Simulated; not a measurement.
System: bcc V, space group Im-3m (No. 229), 1 atom in the primitive cell. The cell is scaled at fixed shape and fractional positions; at the middle volume, cubic a = 3.049 Å. Level of theory: PBEsol, all-electron LAPW, collinear spin, ferromagnetic start that ends with little or no moment, no spin-orbit coupling, 12×12×12 k mesh, Fermi-Dirac smearing of 0.05 eV.

It is a metal. At 14.17 Å³/atom some levels near the Fermi level are N single above at +1.48 eV, Γ triple above at +0.41 eV, N single below at −1.03 eV and Γ band bottom at −6.49 eV (named by k point, degeneracy and side).

How does each level move against the Fermi level from 13.06 Å³/atom to 14.72 Å³/atom?

Answer. N single above goes from +1.76 to +1.36 eV, Γ triple above stays near +0.42 eV, N single below goes from −1.19 to −0.97 eV and Γ band bottom goes from −6.67 to −6.39 eV. The Fermi level lies 6.67 eV above the band bottom at the smallest volume and 6.39 eV at the largest, a power law of about V^−0.34.

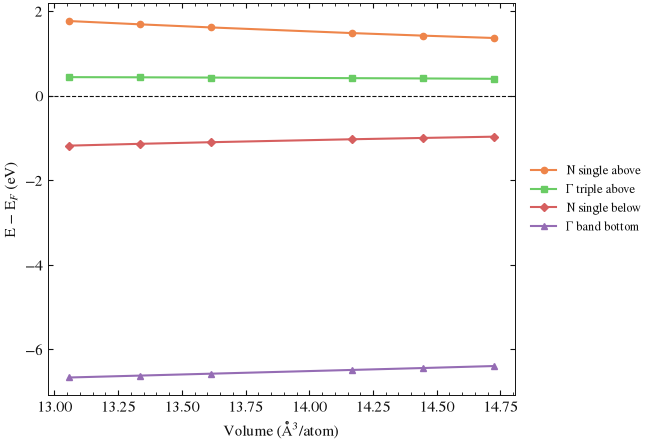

Levels at named k points against volume, from the Fermi level of each run. Each is named by its point, its degeneracy (spin aside) and its side of the Fermi level at the middle volume, where it is the nearest level on that side; the band bottom is the lowest valence level above the core-like shells.

```
       volume  N single above (eV)  Γ triple above (eV)  N single below (eV)  Γ band bottom (eV)
13.06 Å³/atom                 1.76                 0.43                −1.19               −6.67
13.34 Å³/atom                 1.68                 0.43                −1.14               −6.62
13.61 Å³/atom                 1.61                 0.42                −1.10               −6.58
14.17 Å³/atom                 1.48                 0.41                −1.03               −6.49
14.45 Å³/atom                 1.42                 0.40                −1.00               −6.44
14.72 Å³/atom                 1.36                 0.40                −0.97               −6.39
```

The Fermi level is that of this mesh and smearing. The pressure runs from −2 to −20 GPa along the series.

Cost: 6 timed runs behind this (PBEsol single point) took 5.8 to 6.2 s of wall time each (median 6 s), on 2 threads of Intel Xeon Platinum 8488C (Sapphire Rapids). Launch command: `dft run input.yaml --threads 2 --pin off --max-ram 6144MiB --backend cpu --events-out ev --progress --plain --runs-dir out`. The hosts were shared with other jobs. The program was a development build.
